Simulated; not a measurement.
## TiCo: geometry relaxation (part 1 of 3)

System: TiCo (P4/mmm, 2 atoms in the cell).
Method: DFT PBEsol, scalar-relativistic, plane waves, PAW, spin-polarised.

The structure derives from a Materials Project entry. It belongs to a series of runs on one base structure; here: biaxial strain in the a-b plane, c and atoms relaxed: -2.0 %. Figures and captions count atoms from 1; the log counts them from 0 in places.

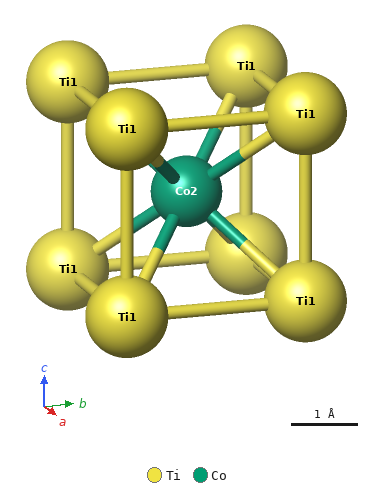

**Figure 1.** The starting structure (ball-and-stick view of the cell of the calculation, seen slightly off an axis; atoms are numbered from 1 in the order of the input). Near neighbours in the crystal (not all of them lie inside the picture): Ti has 8 Co at 2.52 Å and 6 Ti at 2.88 to 2.97 Å; Co has 6 Co at 2.88 to 2.97 Å and 8 Ti at 2.52 Å.

### Input
```yaml
crystal:
  lattice:
    - [2.8797371822, 0.0, 0.0]
    - [0.0, 2.8797371822, 0.0]
    - [0.0, 0.0, 2.9737694167]
  atoms:
    - { symbol: Ti, position: [0.0, 0.0, 0.0] }
    - { symbol: Co, position: [0.5, 0.5, 0.5], spin: 0.75 }
basis:
  ecutwfc: 420
kpoints:
  mp_grid: { grid: [18, 18, 18] }
hamiltonian:
  xc: pbesol
scf:
  occupations: { method: gaussian, width: 0.1 }
output:
  forces: true
  stress: true
  eigenvalues: true
  populations: true
magnetization:
  spin_polarized: true
relax:
  adjacent_minimum: "off"
  f_tol: 0.008
  max_steps: 40
  cell: { stress_tol: 0.015, fix: [a, b, gamma] }
```

Run as:
```bash
dft run input.yaml --threads 1 --pin off --max-ram 2560MiB --backend cpu --events-out ev --progress --plain --runs-dir out
```

### Output
```
Engine: dft, x86_64-unknown-linux-gnu
Pseudopotentials: kind: paw
Pseudopotential: Ti, paw, valence charge 12, recommended cutoff 420 eV (normal), Ti.paw
Pseudopotential: Co, paw, valence charge 17, recommended cutoff 420 eV (normal), Co.paw
Functional definition: PBEsol
  exchange = pbesol_x
  correlation = pbesol_c
Crystal: 2 atoms, lattice volume = 24.661 Å³
Basis set: ecut = 420 eV, 469 PW (Γ), exchange–correlation on 40×40×40 points (8 copies of the dense FFT grid, shifted against one another)
Bands: 19, of which v1, the nominal top of the filled ones, is band 15 counted from 1 (14 counted from 0)
Symmetry: 16 space group operations
Space group: P4/mmm (ITA 123), of the structure as read, at distance tolerance 2.9e-5 Å
Magnetic group: BNS 123.339 (UNI 999), of the structure as read, at distance tolerance 2.9e-5 Å
k-points: 550 of 5832
Non-local potential: Ti, projectors of the file, l = 0: 3, l = 1: 2, l = 2: 3, l = 3: 1
Non-local potential: Co, projectors of the file, l = 0: 3, l = 1: 2, l = 2: 3, l = 3: 1
PAW form: soft (Blöchl's): semilocal exchange-correlation on the pseudo side does not see the compensation charge
PAW frozen core: Ti, regenerated for the run's functional, and the local potential with it (the file was generated under x = pbe(κ = 0.804, μ = 0.2195149727645171), c = pbe(β = 0.06672455060314922))
PAW frozen core: Co, regenerated for the run's functional, and the local potential with it (the file was generated under x = pbe(κ = 0.804, μ = 0.2195149727645171), c = pbe(β = 0.06672455060314922))
PAW one-centre angular grid: Ti, 590 points (default); XC on 64 Gauss nodes
PAW one-centre angular grid: Co, 590 points (default); XC on 64 Gauss nodes
Initial density: superposition of atomic densities (chi_scale 0.1, normalization cell)
Starting moments: Σ|m| = 0.75 μB on 1 of 2 sites
Initial wavefunctions: pseudopotential atomic-orbital guess
Functional: x = pbesol(κ = 0.804, μ = 0.12345679012345678), c = pbesol(β = 0.046)
SCF iter   1: F=—  HF=-7567.694733 eV  |F-HF|=—  |Δ(HF+E_count)|=         —  Δρ=7.70e-2 (↑4.99e-2 ↓7.70e-2)  dr2=2.33e0  dr2_m=6.90e-2  M=0.769 μB ∫|m|=0.851 μB  β_m=0.30  ethr=3.10e-3  ⟨swp⟩=3.6  Hψ=79336  notcnv=0
Mixer restart at iter 1: flushing history
preconditioner: auto → none  [metal: Δε(μ)=0.005 eV  Ē_g=4.765 eV  σ=0.100 eV  W_gap=0.03  n_scr=6 (ndim 8)  ℏωp=27.0 eV  f_vac=0.000  D(μ)=1.96/eV (n_scr^D=26)  sad-step TF]
SCF iter   2: F=—  HF=-7566.748004 eV  |F-HF|=—  |Δ(HF+E_count)|=   9.47e-1  Δρ=3.02e-2 (↑2.81e-2 ↓3.02e-2)  dr2=7.50e-1  dr2_m=3.64e-2  M=0.744 μB ∫|m|=0.855 μB  β_m=0.34  ethr=3.10e-3  ⟨swp⟩=2.0  Hψ=40888  notcnv=0  defer=238
SCF iter   3: F=—  HF=-7567.206097 eV  |F-HF|=—  |Δ(HF+E_count)|=   4.58e-1  Δρ=1.99e-2 (↑6.06e-3 ↓1.99e-2)  dr2=6.03e-2  dr2_m=2.06e-2  M=0.759 μB ∫|m|=0.860 μB  β_m=0.36  ethr=2.59e-3  ⟨swp⟩=2.4  Hψ=35675  notcnv=0  defer=244
SCF iter   4: F=—  HF=-7567.360386 eV  |F-HF|=—  |Δ(HF+E_count)|=         —  Δρ=1.60e-2 (↑1.60e-2 ↓1.01e-2)  dr2=1.18e-1  dr2_m=6.31e-3  M=0.744 μB ∫|m|=0.862 μB  β_m=0.36  ethr=2.08e-4  ⟨swp⟩=2.0  Hψ=32994  notcnv=0  defer=237
Mixer restart at iter 4: flushing history
SCF iter   5: F=—  HF=-7567.604613 eV  |F-HF|=—  |Δ(HF+E_count)|=   2.44e-1  Δρ=1.32e-2 (↑5.82e-3 ↓1.32e-2)  dr2=5.33e-2  dr2_m=4.91e-3  M=0.758 μB ∫|m|=0.877 μB  β_m=0.30  ethr=2.08e-4  ⟨swp⟩=2.2  Hψ=41416  notcnv=0  defer=237
SCF iter   6: F=—  HF=-7567.558678 eV  |F-HF|=—  |Δ(HF+E_count)|=   4.59e-2  Δρ=9.27e-3 (↑6.77e-3 ↓9.27e-3)  dr2=5.51e-2  dr2_m=8.28e-4  M=0.714 μB ∫|m|=0.830 μB  β_m=0.29  ethr=1.84e-4  ⟨swp⟩=2.4  Hψ=39409  notcnv=0  defer=189
SCF iter   7: F=—  HF=-7567.629503 eV  |F-HF|=—  |Δ(HF+E_count)|=   7.08e-2  Δρ=1.20e-2 (↑3.49e-3 ↓1.20e-2)  dr2=5.11e-2  dr2_m=4.78e-3  M=0.682 μB ∫|m|=0.796 μB  β_m=0.18  ethr=1.84e-4  ⟨swp⟩=2.0  Hψ=26365  notcnv=0  defer=189
SCF iter   8: F=—  HF=-7567.643678 eV  |F-HF|=—  |Δ(HF+E_count)|=   1.42e-2  Δρ=5.99e-3 (↑1.35e-3 ↓5.99e-3)  dr2=1.10e-2  dr2_m=1.91e-3  M=0.684 μB ∫|m|=0.795 μB  β_m=0.09  ethr=1.76e-4  ⟨swp⟩=1.9  Hψ=23658  notcnv=0  defer=189
SCF iter   9: F=—  HF=-7567.654974 eV  |F-HF|=—  |Δ(HF+E_count)|=   1.13e-2  Δρ=2.06e-3 (↑1.69e-3 ↓2.06e-3)  dr2=7.39e-4  dr2_m=2.85e-4  M=0.677 μB ∫|m|=0.783 μB  β_m=0.26  ethr=3.80e-5  ⟨swp⟩=1.6  Hψ=24854  notcnv=0  defer=189
SCF iter  10: F=—  HF=-7567.699253 eV  |F-HF|=—  |Δ(HF+E_count)|=   4.43e-2  Δρ=1.52e-3 (↑1.52e-3 ↓8.82e-4)  dr2=1.89e-4  dr2_m=2.57e-4  M=0.577 μB ∫|m|=0.664 μB  β_m=0.41  ethr=2.55e-6  ⟨swp⟩=2.8  Hψ=46668  notcnv=0  defer=196
SCF iter  11: F=—  HF=-7567.700393 eV  |F-HF|=—  |Δ(HF+E_count)|=   1.14e-3  Δρ=5.43e-4 (↑3.69e-4 ↓5.43e-4)  dr2=2.16e-5  dr2_m=3.06e-5  M=0.541 μB ∫|m|=0.620 μB  β_m=0.61  ethr=6.51e-7  ⟨swp⟩=2.1  Hψ=42767  notcnv=0  defer=180
SCF iter  12: F=—  HF=-7567.700358 eV  |F-HF|=—  |Δ(HF+E_count)|=   3.58e-5  Δρ=5.64e-4 (↑1.09e-4 ↓5.64e-4)  dr2=5.71e-5  dr2_m=1.84e-5  M=0.534 μB ∫|m|=0.611 μB  β_m=0.61  ethr=7.44e-8  ⟨swp⟩=2.0  Hψ=37232  notcnv=0  defer=180
SCF iter  13: F=—  HF=-7567.700409 eV  |F-HF|=—  |Δ(HF+E_count)|=   5.16e-5  Δρ=1.32e-4 (↑2.96e-5 ↓1.32e-4)  dr2=1.76e-6  dr2_m=1.36e-6  M=0.541 μB ∫|m|=0.619 μB  β_m=0.59  ethr=7.44e-8  ⟨swp⟩=2.0  Hψ=37271  notcnv=0  defer=180
SCF iter  14: F=—  HF=-7567.700409 eV  |F-HF|=—  |Δ(HF+E_count)|=   4.89e-7  Δρ=1.22e-4 (↑2.04e-5 ↓1.22e-4)  dr2=2.92e-6  dr2_m=9.55e-7  M=0.541 μB ∫|m|=0.619 μB  β_m=0.59  ethr=6.05e-9  ⟨swp⟩=2.1  Hψ=29370  notcnv=0  defer=180
SCF iter  15: F=—  HF=-7567.700410 eV  |F-HF|=—  |Δ(HF+E_count)|=   9.70e-7  Δρ=4.80e-5 (↑6.63e-6 ↓4.80e-5)  dr2=4.98e-7  dr2_m=1.19e-7  M=0.541 μB ∫|m|=0.618 μB  β_m=0.76  ethr=6.05e-9  ⟨swp⟩=1.8  Hψ=25891  notcnv=0  defer=180
SCF iter  16: F=—  HF=-7567.700410 eV  |F-HF|=—  |Δ(HF+E_count)|=   3.71e-7  Δρ=7.49e-6 (↑7.49e-6 ↓3.39e-6)  dr2=4.49e-9  dr2_m=6.40e-9  M=0.540 μB ∫|m|=0.618 μB  β_m=0.74  ethr=1.72e-9  ⟨swp⟩=2.0  Hψ=28029  notcnv=0  defer=180
SCF iter  17: F=-7567.700410 eV  HF=-7567.700410 eV  |F-HF|=1.10e-10  |Δ(HF+E_count)|=  3.78e-10  Δρ=1.03e-6 (↑1.03e-6 ↓5.94e-7)  dr2=2.02e-10  dr2_m=7.11e-11  M=0.540 μB ∫|m|=0.618 μB  ethr=1.55e-11  ⟨swp⟩=2.2  Hψ=63434  notcnv=0
the search or the solves at the SCF's close seem to have found levels that the self-consistency loop had missed (the run counts 1). By its estimate they hold under 1e-12 electrons; where the run keeps them, the occupations were computed again with them
SCF 1 converged in 17 iterations: F = -7567.700410 eV  dr2 = 2.02e-10
  greatest PAW one-centre occupation: 1.000 electrons in one spin orbital (limit 2), on the Co atom at site 1 (counted from 0), in its partial waves of l = 1
relax step   1: F+E_penalty+E_count = -7567.70040998 eV  Δ(F+E_penalty+E_count) = +0.000e0 eV  max|allowed force component| = 2.051e-29 eV/Å  Δτ_max = 0.0000 Å  P = +5.530 GPa  Ω = 24.661 Å³  fix = [a, b, gamma]  reactions: a +6.023, b +6.023 GPa  (17 SCF iters, dr2 threshold 1.00e-7 eV, accepted)
Crystal: 2 atoms, lattice volume = 24.972 Å³
Basis set: ecut = 420 eV, 471 PW (Γ), exchange–correlation on 40×40×40 points (8 copies of the dense FFT grid, shifted against one another)
Initial density: handed on by an earlier stage of this run
Starting moments: Σ|m| = 0.75 μB on 1 of 2 sites; this step starts from the density that it was given
Initial wavefunctions: those handed on with the density
iter 1 solved again at ethr=7.60e-6 eV; its pass at ethr=3.10e-3 eV (dr2=2.20e-3 eV) is discarded
SCF iter   1: F=—  HF=-7567.706241 eV  |F-HF|=—  |Δ(HF+E_count)|=         —  Δρ=3.02e-3 (↑8.67e-4 ↓3.02e-3)  dr2=2.24e-3  dr2_m=3.92e-4  M=0.521 μB ∫|m|=0.606 μB  β_m=0.65  ethr=7.60e-6  ⟨swp⟩=1.2  Hψ=106393  notcnv=0
preconditioner: auto → none  [metal: Δε(μ)=0.005 eV  Ē_g=4.259 eV  σ=0.100 eV  W_gap=0.03  n_scr=2 (ndim 8)  ℏωp=26.8 eV  f_vac=0.000  D(μ)=2.20/eV (n_scr^D=26)]
SCF iter   2: F=—  HF=-7567.705945 eV  |F-HF|=—  |Δ(HF+E_count)|=   2.95e-4  Δρ=4.44e-3 (↑4.44e-3 ↓2.10e-3)  dr2=6.38e-3  dr2_m=3.85e-4  M=0.514 μB ∫|m|=0.598 μB  β_m=0.28  ethr=7.60e-6  ⟨swp⟩=2.0  Hψ=41237  notcnv=0  recentre
SCF iter   3: F=—  HF=-7567.705580 eV  |F-HF|=—  |Δ(HF+E_count)|=   3.66e-4  Δρ=1.30e-3 (↑8.11e-4 ↓1.30e-3)  dr2=8.74e-5  dr2_m=2.25e-4  M=0.517 μB ∫|m|=0.602 μB  β_m=0.46  ethr=7.60e-6  ⟨swp⟩=2.0  Hψ=39152  notcnv=0
SCF iter   4: F=—  HF=-7567.705731 eV  |F-HF|=—  |Δ(HF+E_count)|=   1.52e-4  Δρ=5.70e-4 (↑5.70e-4 ↓2.53e-4)  dr2=1.31e-4  dr2_m=1.54e-5  M=0.514 μB ∫|m|=0.599 μB  β_m=0.49  ethr=3.01e-7  ⟨swp⟩=2.0  Hψ=28373  notcnv=0
SCF iter   5: F=—  HF=-7567.705813 eV  |F-HF|=—  |Δ(HF+E_count)|=   8.20e-5  Δρ=2.03e-4 (↑2.03e-4 ↓1.91e-4)  dr2=3.07e-5  dr2_m=3.80e-7  M=0.514 μB ∫|m|=0.599 μB  β_m=0.58  ethr=3.01e-7  ⟨swp⟩=2.0  Hψ=28444  notcnv=0
SCF iter   6: F=—  HF=-7567.705856 eV  |F-HF|=—  |Δ(HF+E_count)|=   4.27e-5  Δρ=1.89e-4 (↑8.51e-5 ↓1.89e-4)  dr2=3.06e-6  dr2_m=4.23e-6  M=0.515 μB ∫|m|=0.601 μB  β_m=0.79  ethr=1.06e-7  ⟨swp⟩=2.0  Hψ=28243  notcnv=0
SCF iter   7: F=—  HF=-7567.705864 eV  |F-HF|=—  |Δ(HF+E_count)|=   8.24e-6  Δρ=2.22e-4 (↑3.59e-5 ↓2.22e-4)  dr2=8.13e-6  dr2_m=3.66e-6  M=0.516 μB ∫|m|=0.602 μB  β_m=0.09  ethr=1.06e-8  ⟨swp⟩=1.2  Hψ=21451  notcnv=0
SCF iter   8: F=—  HF=-7567.705867 eV  |F-HF|=—  |Δ(HF+E_count)|=   2.92e-6  Δρ=7.55e-5 (↑7.55e-5 ↓6.20e-5)  dr2=7.75e-7  dr2_m=6.79e-7  M=0.517 μB ∫|m|=0.603 μB  β_m=0.36  ethr=1.06e-8  ⟨swp⟩=2.4  Hψ=36994  notcnv=0
SCF iter   9: F=—  HF=-7567.705887 eV  |F-HF|=—  |Δ(HF+E_count)|=   1.95e-5  Δρ=5.27e-5 (↑3.51e-5 ↓5.27e-5)  dr2=1.73e-6  dr2_m=6.44e-8  M=0.523 μB ∫|m|=0.612 μB  β_m=0.54  ethr=2.67e-9  ⟨swp⟩=3.0  Hψ=42569  notcnv=0
SCF iter  10: F=—  HF=-7567.705888 eV  |F-HF|=—  |Δ(HF+E_count)|=   1.08e-6  Δρ=2.70e-5 (↑8.98e-6 ↓2.70e-5)  dr2=1.88e-7  dr2_m=5.47e-8  M=0.523 μB ∫|m|=0.612 μB  β_m=0.73  ethr=2.67e-9  ⟨swp⟩=2.0  Hψ=29182  notcnv=0
SCF iter  11: F=—  HF=-7567.705889 eV  |F-HF|=—  |Δ(HF+E_count)|=   1.53e-6  Δρ=1.12e-5 (↑3.98e-6 ↓1.12e-5)  dr2=2.53e-8  dr2_m=1.06e-8  M=0.522 μB ∫|m|=0.610 μB  β_m=0.84  ethr=6.48e-10  ⟨swp⟩=2.5  Hψ=38078  notcnv=0
SCF iter  12: F=—  HF=-7567.705890 eV  |F-HF|=—  |Δ(HF+E_count)|=   9.83e-8  Δρ=3.60e-6 (↑2.91e-6 ↓3.60e-6)  dr2=6.35e-9  dr2_m=2.09e-10  M=0.522 μB ∫|m|=0.610 μB  β_m=0.79  ethr=8.71e-11  ⟨swp⟩=2.5  Hψ=37610  notcnv=0
SCF iter  13: F=-7567.705890 eV  HF=-7567.705890 eV  |F-HF|=8.84e-8  |Δ(HF+E_count)|=   8.63e-9  Δρ=1.41e-5 (↑7.18e-6 ↓1.41e-5)  dr2=9.97e-8  dr2_m=3.57e-9  M=0.522 μB ∫|m|=0.610 μB  ethr=2.19e-11  ⟨swp⟩=2.0  Hψ=57930  notcnv=0
SCF 2 converged in 13 iterations: F = -7567.705890 eV  dr2 = 9.97e-8
relax step   2: F+E_penalty+E_count = -7567.70588951 eV  Δ(F+E_penalty+E_count) = -5.480e-3 eV  max|allowed force component| = 1.024e-28 eV/Å  Δτ_max = 0.0000 Å  P = +2.822 GPa  Ω = 24.972 Å³  energy of the carried Pulay correction = -1.811e-4 eV  fix = [a, b, gamma]  reactions: a +3.590, b +3.590 GPa  (13 SCF iters, dr2 threshold 2.00e-7 eV, accepted)
Crystal: 2 atoms, lattice volume = 25.096 Å³
iter 1 solved again at ethr=9.82e-7 eV; its pass at ethr=3.10e-3 eV (dr2=2.85e-4 eV) is discarded
```

Timing: the PBEsol cell relaxation behind this (2 atoms in its input) took 2.6 min on one thread of Intel Xeon 6975P-C (Granite Rapids), with a peak memory of 0.76 GiB. The host was shared, and the program was a development build.
